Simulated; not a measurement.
**Single-point calculation of MoTe2 (part 2 of 2)**

The same run, continued: MoTe2 (P-6m2, 3 atoms in the cell); DFT, HSE06, plane waves, PAW, no spin polarisation; cutoff 420 eV, 6×6×2 k-mesh, fixed occupations. The structure derives from a Materials Project entry. The geometry comes from this level: r2scan-rvv10.

Geometry of the input (Å; fractional positions):
```
3.5371  0.0000  0.0000
-1.7686  3.0632  0.0000
0.0000  0.0000  7.8268
Te 0.3333  0.6667  0.7705
Te 0.3333  0.6667  0.2295
Mo 0.0000  0.0000  0.0000
```

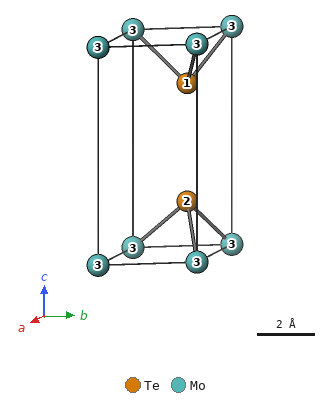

**Figure 1.** The input geometry (ball-and-stick view of the cell of the calculation, seen slightly off an axis; atoms are numbered from 1 in the order of the input). An atom can appear more than once, as a periodic image.

Output, continued:
```
  k-point 0: bands = ["-54.6954", "-29.0269", "-29.0269", "-29.0128", "-29.0128", "-28.9467", "-28.9467", "-28.9321", "-28.9321", "-28.9183", "-28.9069", "-27.4491", "-27.2776", "-27.2776", "-3.9827", "-2.7779", "4.0947", "8.0081", "8.0081", "8.7611", "8.9777", "8.9777", "9.1692", "13.7482", "13.7482", "13.9982", "13.9982"]
  k-point 1: bands = ["-54.6954", "-29.0269", "-29.0269", "-29.0129", "-29.0129", "-28.9466", "-28.9466", "-28.9322", "-28.9322", "-28.9175", "-28.9077", "-27.4490", "-27.2777", "-27.2777", "-3.9040", "-2.9127", "4.6312", "7.3395", "8.0146", "8.0146", "8.9688", "8.9688", "9.8279", "13.6664", "13.6664", "14.0930", "14.0930"]
  k-point 2: bands = ["-54.6924", "-29.0238", "-29.0206", "-29.0184", "-29.0073", "-28.9495", "-28.9479", "-28.9409", "-28.9328", "-28.9159", "-28.9037", "-27.4275", "-27.3235", "-27.2865", "-3.5642", "-2.4959", "4.5386", "7.1396", "7.5820", "8.3618", "8.4766", "9.1528", "9.4464", "12.3550", "12.9600", "13.2280", "14.0766"]
  k-point 13: bands = ["-54.6820", "-29.0354", "-29.0070", "-29.0004", "-28.9992", "-28.9723", "-28.9558", "-28.9392", "-28.9385", "-28.9107", "-28.8943", "-27.4207", "-27.3783", "-27.3536", "-1.3274", "-1.1593", "4.8707", "5.0797", "5.7820", "6.5994", "6.8656", "7.6359", "10.0422", "11.5407", "12.2032", "13.3963", "14.5843"]
```

File rho_z.tsv:
```
# z_ang	rho[e/angstrom^3]
# format = dft-planar-average/11
# lattice	3.537120137	0.000000000	0.000000000
# lattice	-1.768560069	3.063235895	0.000000000
# lattice	0.000000000	0.000000000	7.826833372
# sites	3
# site	52	0.000000000	2.042157264	6.030702889
# site	52	0.000000000	2.042157264	1.796130483
# site	42	0.000000000	-0.000000000	0.000000000
0.000000	1.059282e0
0.144941	1.023685e0
0.289883	9.158285e-1
0.434824	7.503509e-1
0.579765	5.749701e-1
0.724707	4.440037e-1
0.869648	3.819771e-1
1.014590	3.843637e-1
1.159531	4.670443e-1
1.304472	6.615646e-1
1.449414	9.454692e-1
1.594355	1.226127e0
1.739296	1.387145e0
1.884238	1.353717e0
2.029179	1.136757e0
2.174120	8.253117e-1
2.319062	5.331184e-1
2.464003	3.341697e-1
2.608944	2.277913e-1
2.753886	1.663707e-1
2.898827	1.196611e-1
3.043769	8.422558e-2
3.188710	5.841069e-2
3.333651	4.040375e-2
3.478593	2.829747e-2
3.623534	2.077792e-2
3.768475	1.665622e-2
3.913417	1.539253e-2
4.058358	1.665622e-2
4.203299	2.077792e-2
4.348241	2.829747e-2
4.493182	4.040375e-2
4.638123	5.841069e-2
4.783065	8.422558e-2
4.928006	1.196611e-1
5.072948	1.663707e-1
5.217889	2.277913e-1
5.362830	3.341697e-1
5.507772	5.331184e-1
5.652713	8.253117e-1
5.797654	1.136757e0
5.942596	1.353717e0
6.087537	1.387145e0
6.232478	1.226127e0
6.377420	9.454692e-1
6.522361	6.615646e-1
6.667303	4.670443e-1
6.812244	3.843637e-1
6.957185	3.819771e-1
7.102127	4.440037e-1
7.247068	5.749701e-1
7.392009	7.503509e-1
7.536951	9.158285e-1
7.681892	1.023685e0
```

File v_z.tsv:
```
# z_ang	v_es[eV]	v_tot[eV]
# format = dft-planar-average/11
# xc	hse06
# density_cutoff_ev	1680
# datasets	Te=:simpson_from_first_knot:soft:fock:shift=0	Mo=:simpson_from_first_knot:soft:fock:shift=0
# lattice	3.537120137	0.000000000	0.000000000
# lattice	-1.768560069	3.063235895	0.000000000
# lattice	0.000000000	0.000000000	7.826833372
# sites	3
# site	52	0.000000000	2.042157264	6.030702889
# site	52	0.000000000	2.042157264	1.796130483
# site	42	0.000000000	-0.000000000	0.000000000
0.000000	-3.970170e0	-1.440692e1
0.144941	-3.433004e0	-1.380320e1
0.289883	-1.919746e0	-1.213245e1
0.434824	2.754552e-1	-9.676214e0
0.579765	2.702394e0	-6.963980e0
0.724707	4.667429e0	-4.731894e0
0.869648	5.511487e0	-3.750515e0
1.014590	5.539589e0	-3.724682e0
1.159531	5.664793e0	-3.784435e0
1.304472	6.494682e0	-3.196752e0
1.449414	7.989458e0	-1.918366e0
1.594355	9.612925e0	-3.953729e-1
1.739296	1.063153e1	6.226391e-1
1.884238	1.055199e1	6.803077e-1
2.029179	9.488164e0	-1.358858e-1
2.174120	8.108101e0	-1.109473e0
2.319062	7.210773e0	-1.492117e0
2.464003	7.338479e0	-7.564433e-1
2.608944	8.575923e0	1.077335e0
2.753886	1.045494e1	3.585302e0
2.898827	1.211948e1	5.869650e0
3.043769	1.316139e1	7.544338e0
3.188710	1.382404e1	8.781096e0
3.333651	1.426244e1	9.780642e0
3.478593	1.454576e1	1.053128e1
3.623534	1.471919e1	1.122909e1
3.768475	1.481359e1	1.145330e1
3.913417	1.484271e1	1.106169e1
4.058358	1.481359e1	1.145330e1
4.203299	1.471919e1	1.122909e1
4.348241	1.454576e1	1.053128e1
4.493182	1.426244e1	9.780642e0
4.638123	1.382404e1	8.781096e0
4.783065	1.316139e1	7.544338e0
4.928006	1.211948e1	5.869650e0
5.072948	1.045494e1	3.585302e0
5.217889	8.575923e0	1.077335e0
5.362830	7.338479e0	-7.564433e-1
5.507772	7.210773e0	-1.492117e0
5.652713	8.108101e0	-1.109473e0
5.797654	9.488164e0	-1.358858e-1
5.942596	1.055199e1	6.803077e-1
6.087537	1.063153e1	6.226391e-1
6.232478	9.612925e0	-3.953729e-1
6.377420	7.989458e0	-1.918366e0
6.522361	6.494682e0	-3.196752e0
6.667303	5.664793e0	-3.784435e0
6.812244	5.539589e0	-3.724682e0
6.957185	5.511487e0	-3.750515e0
7.102127	4.667429e0	-4.731894e0
7.247068	2.702394e0	-6.963980e0
7.392009	2.754552e-1	-9.676214e0
7.536951	-1.919746e0	-1.213245e1
7.681892	-3.433004e0	-1.380320e1
```

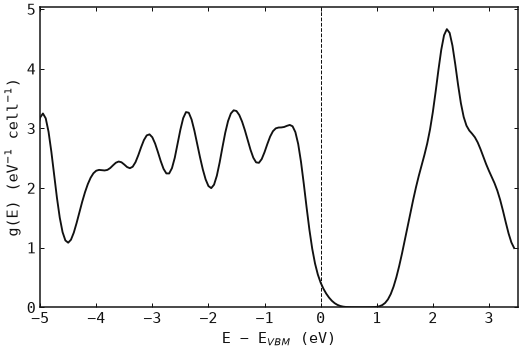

**Figure 2.** Density of states (the curve is built from the levels of the k mesh with Gaussians 0.4 eV wide, which also blur the band edges), with energies from the valence-band top. There is a gap of 1.48 eV on the k-point mesh. Small ripples come from the finite k-point mesh.

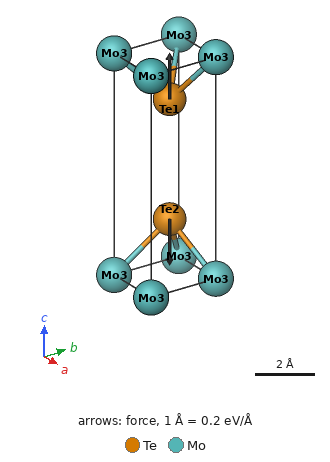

**Figure 3.** Forces on the atoms as black arrows (ball-and-stick view of the cell of the calculation, seen slightly off an axis; atoms are numbered from 1 in the order of the input). The largest act on Te1, Te2 (0.33 eV/Å). The geometry is not a stationary point of this energy.

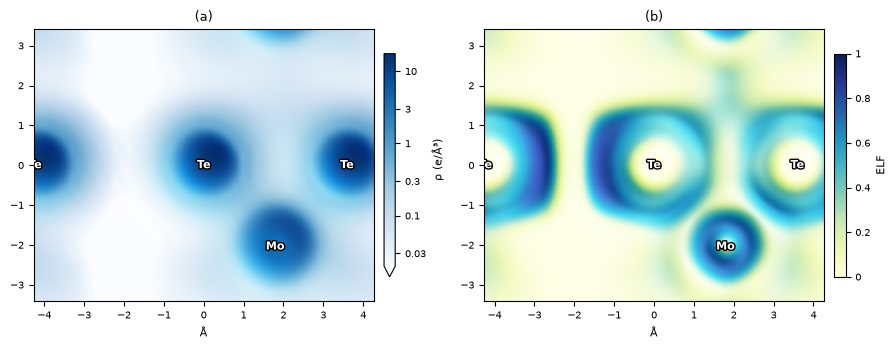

**Figure 4.** (a) valence pseudo-density; (b) electron localisation function on the (110) plane of the conventional cell. Atoms in the plane: Te and Mo. Te–Mo (2.72 Å): ρ is about 0.46 e/Å³ halfway; the ELF is about 0.60 at the midpoint. Away from the nuclei the density in this plane falls to 0.006 e/Å³ at its lowest. The strong features right at Mo lie inside the PAW spheres (semicore, d or f shells) and say nothing about bonding. In a PAW calculation such maps are meaningful between the atoms, not at the nuclei.

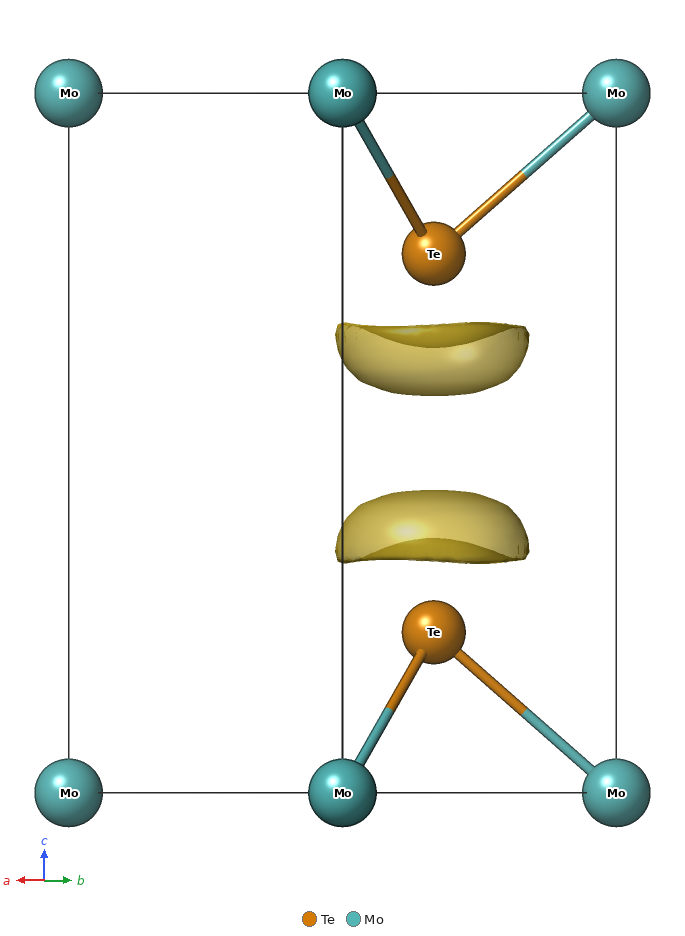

**Figure 5.** Isosurface of the ELF at 0.7 (yellow), seen along [110]. Core shells and regions of very low density are left out. Sticks mark near contacts. The outline is the cell set on symmetry axes. Profiles from the grid: Te–Mo (2.72 Å): the ELF is about 0.60 at the midpoint.

Summary:

```tsv
quantity	value
outcome	converged
space group (tolerance 0.01 Å)	P-6m2 (187)
electrons treated	46
free energy	−18927.5389 eV
Fermi energy	10.042 eV
gap on the k-point mesh	1.48 eV
pressure	−1.35 GPa
largest force (length of the vector)	0.331 eV/Å
hardware	4 threads of Arm Neoverse V2, 24 GiB of memory available, shared host
wall time	14 s (CPU time 51 s)
peak memory	1.4 GiB
```

Notes:

Warnings of the run: the exchange loop's threshold is looser than advised for the stress; the SCF threshold is looser than advised for the printed stress. Spin-orbit coupling is left out, which matters for Te.
